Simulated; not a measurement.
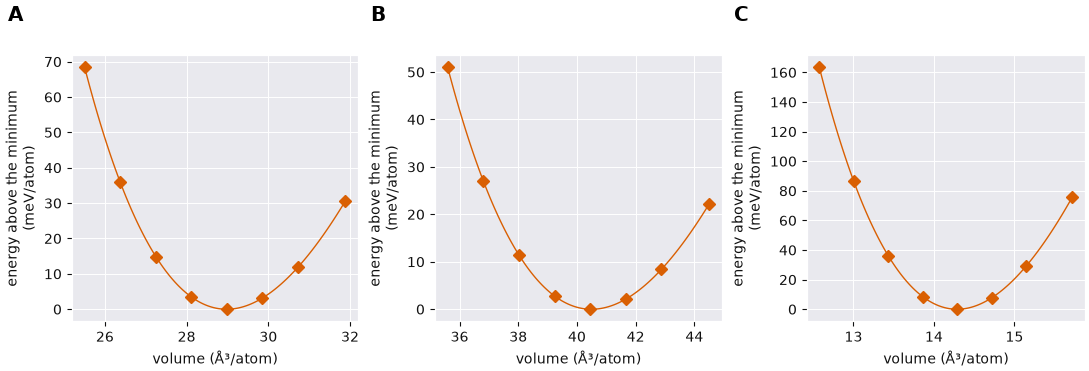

Each panel shows the energy above the minimum against volume for one of these solids: BaSn₅, P6/mmm (No. 191); CsPbBr₃, Pm-3m (No. 221); YBRh₃, Pm-3m (No. 221).

How it was computed, with an electronic-structure code: third-order Birch-Murnaghan fit to density functional energies at scaled volumes of the given relaxed cell, shape and atoms relaxed at each volume (as far as symmetry leaves them free); energies count from the fitted minimum; plane waves with PAW datasets, Γ-centred k mesh. Level: PBEsol, no spin polarisation.

**Which panel belongs to which solid?**

A is BaSn₅ (energy above the minimum from 0.0 meV/atom to 68.4 meV/atom, V0 28.98 Å³/atom, B0 40.7 GPa); B is CsPbBr₃ (energy above the minimum from 0.0 meV/atom to 51.0 meV/atom, V0 40.5 Å³/atom, B0 21.5 GPa); C is YBRh₃ (energy above the minimum from 0.0 meV/atom to 163.4 meV/atom, V0 14.29 Å³/atom, B0 202 GPa).

Time and hardware: 24 of the runs behind this (inputs of 5 to 6 atoms) took 2.8 s to 4.4 min of wall time each (median 5.3 s), on 1 to 2 threads of various Arm Neoverse and Intel Xeon processors. The hosts were shared, so the times are rough. The program was a development build.
